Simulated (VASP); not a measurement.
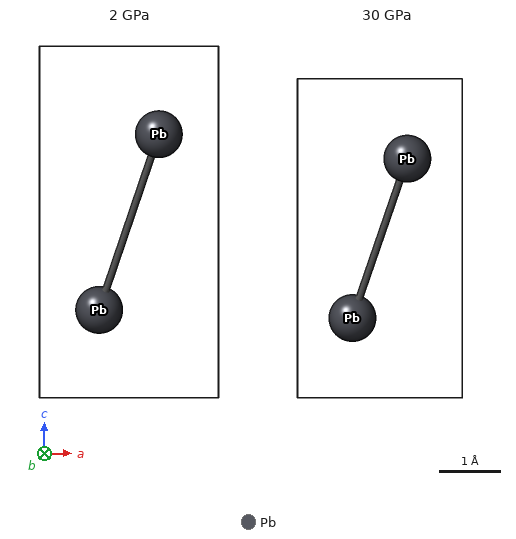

A crystal of Pb (set up in P6_3/mmc), relaxed (cell and atoms) at several target pressures. The picture shows the first and the last member. The picture is a ball-and-stick view of the cell of the calculation, seen along the b axis.

Computed with VASP 6.6.1: PBEsol, VASP PAW PBE potentials, recommended. (plane-wave cutoff 600 eV; k-point mesh 9 × 9 × 5; occupations fermi-dirac; smearing width 0.05 eV; no spin polarisation)

| pressure (GPa) | volume (Å³/atom) | a (Å) | c (Å) |
| --- | --- | --- | --- |
| 2 | 28.729 | 3.392 | 5.765 |
| 5 | 27.431 | 3.340 | 5.678 |
| 10 | 25.819 | 3.275 | 5.560 |
| 20 | ? | ? | ? |
| 30 | 22.095 | 3.123 | 5.231 |

### Estimate the missing row from the others, and compare with the calculation.

A parabola through three neighbouring rows (5, 10, 30) gives, with Lagrange weights, (−0.8000)(27.431) + (1.5000)(25.819) + (0.3000)(22.095) = 23.412 Å³/atom. The calculation gives 23.614 Å³/atom (a = 3.181 Å, c = 5.388 Å). The estimate is 0.202 Å³/atom too low. From the first member to the last: Pb–Pb 3.485 → 3.177 Å, Pb–Pb 3.392 → 3.123 Å.

The whole series:

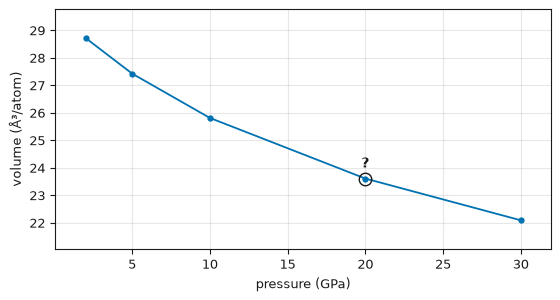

Timing: 5 timed runs behind this (PBEsol cell relaxation; inputs of 2 atoms) took 4.3 to 11 min of wall time each (median 5.8 min), on one MPI rank of Intel Xeon Platinum 8375C (Ice Lake). Launch command: `mpirun -np 1 vasp_std > vasp.out`. The hosts were shared with other jobs, which can slow a run.
